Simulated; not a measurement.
System: LiHg.

The calculation's input:

```
crystal:
  lattice:
    - [3.26057980311, 0.0, 0.0]
    - [0.0, 3.26057980311, 0.0]
    - [0.0, 0.0, 3.26057980311]
  atoms:
    - { symbol: Li, position: [0.0, 0.0, 0.0] }
    - { symbol: Hg, position: [0.5, 0.5, 0.5] }
kpoints:
  mp_grid: { grid: [14, 14, 14] }
scf:
  occupations: { method: fermi_dirac, width: 0.1 }
hamiltonian:
  xc: pbesol
  pseudopotentials: { kind: paw }
relax:
  f_tol: 0.002
  max_steps: 80
  cell: { p_target: 1 }
output:
  forces: true
  stress: true
  write_density: true
  write_potential: true
  elf: true
  volumetric_format: npy
```

Command:

```sh
dft run input.yaml --threads 1 --pin off --max-ram 3072MiB --backend cpu --events-out ev --progress --plain --runs-dir out
```

Below, planes, directions and counts refer to the conventional cell (a = 3.23 Å, b = 3.23 Å, c = 3.23 Å, α = 90.00°, β = 90.00°, γ = 90.00°).

The fields are those of the run's last geometry, not of the input's.

Space group Pm-3m; computed without spin polarisation.

Method: DFT, PBEsol, PAW with the program's default frozen-core files, scalar-relativistic; relaxation of cell and atoms.

> Predict the valence pseudo-density and electron localisation function between the atoms.

Li–Hg (2.80 Å): the density is about 0.19 e/Å³ at the midpoint; the ELF is about 0.35 at the midpoint.

> Metal or insulator at this level of theory?

It has no gap at the Fermi level at this level of theory.

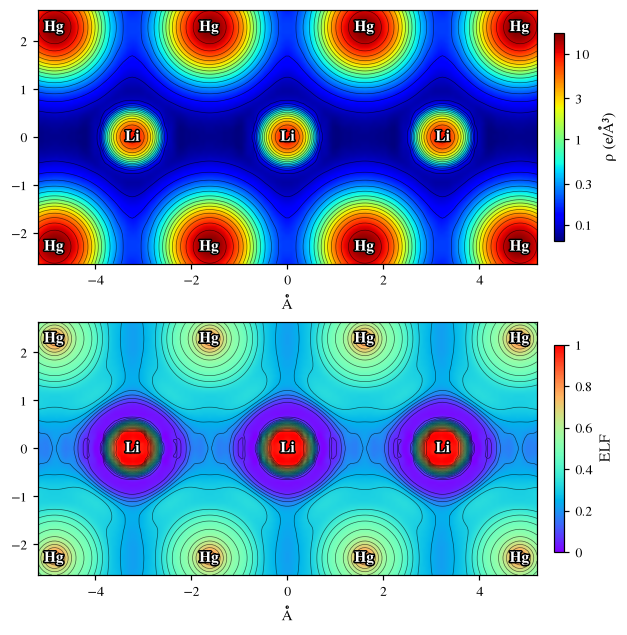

Computed valence pseudo-density and electron localisation function on the (011) plane of the conventional cell, in this order. 

The density is the valence pseudo-density of a PAW calculation; it isn't the true density close to the nuclei.

The PBEsol relaxation behind this (2 atoms in its input) took 6.3 s (wall time) on one thread of Intel Xeon 6975P-C (Granite Rapids), with a peak memory of 0.41 GiB. The host was shared, and the program was a development build.
